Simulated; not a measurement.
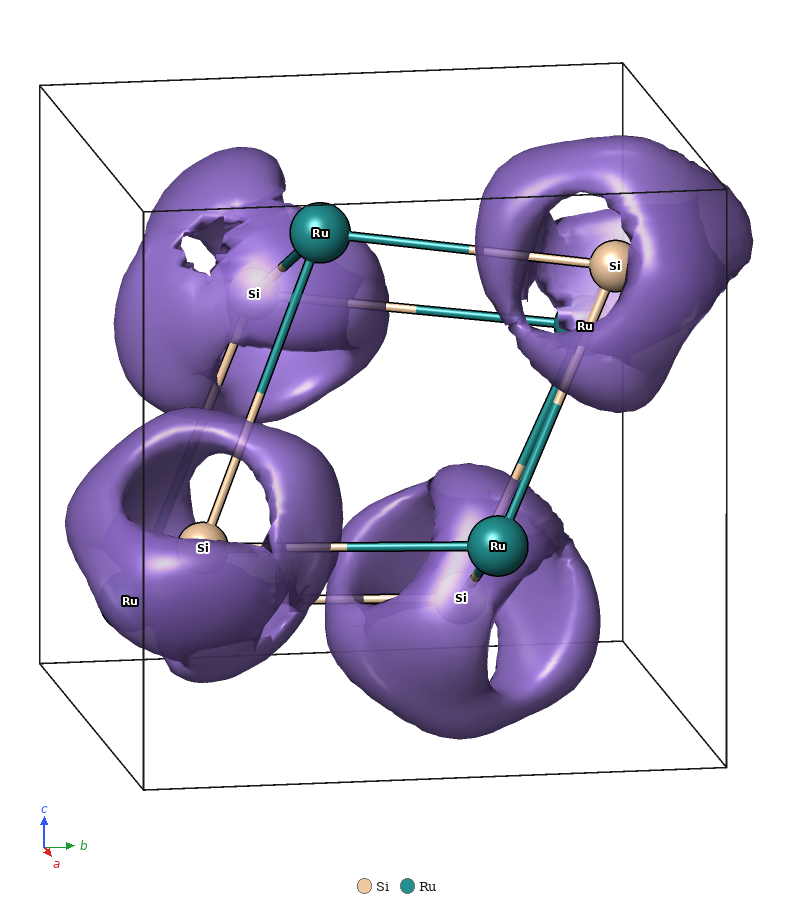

Figure 1: SiRu. Isosurface of the ELF at 0.6 (purple), seen slightly off an axis. Core shells and regions of very low density are left out. Sticks mark near contacts.

Space group P2₁3; a cell that goes back to a database of computed crystals (as listed there, or changed since), not necessarily the ambient phase; started from the database structure prototype, which need not be the ambient phase; computed without spin polarisation.

Theory: DFT, PBEsol, plane waves, PAW.

Core electrons are frozen (PAW), and the valence fields are smoothed inside the atomic spheres.

### What do the ELF domains correspond to?

The surface consists of four regions wrapped around Si (the valence shell of each), counted in one cell of 8 atoms. Any copies at cell faces, edges or corners count once. Along the contacts the grid gives the following. Si–Ru (2.38 Å): the ELF peaks at about 0.70 in the valence shell of Si, 0.9 Å from its nucleus, and is about 0.45 at the midpoint. Si–Ru (2.67 Å): the ELF peaks at about 0.65 in the valence shell of Si, 0.9 Å from its nucleus, and is about 0.35 at the midpoint.

Time and hardware: the PBEsol relaxation behind this (8 atoms in its input) took 6.9 s of wall time on 4 threads of Arm Neoverse V1, with a peak memory of 0.42 GiB. Launch command: `dft run input.yaml --threads 4 --pin off --max-ram 4608MiB --backend cpu --events-out ev --progress --plain --runs-dir out`. The host was shared, and the program was a development build.
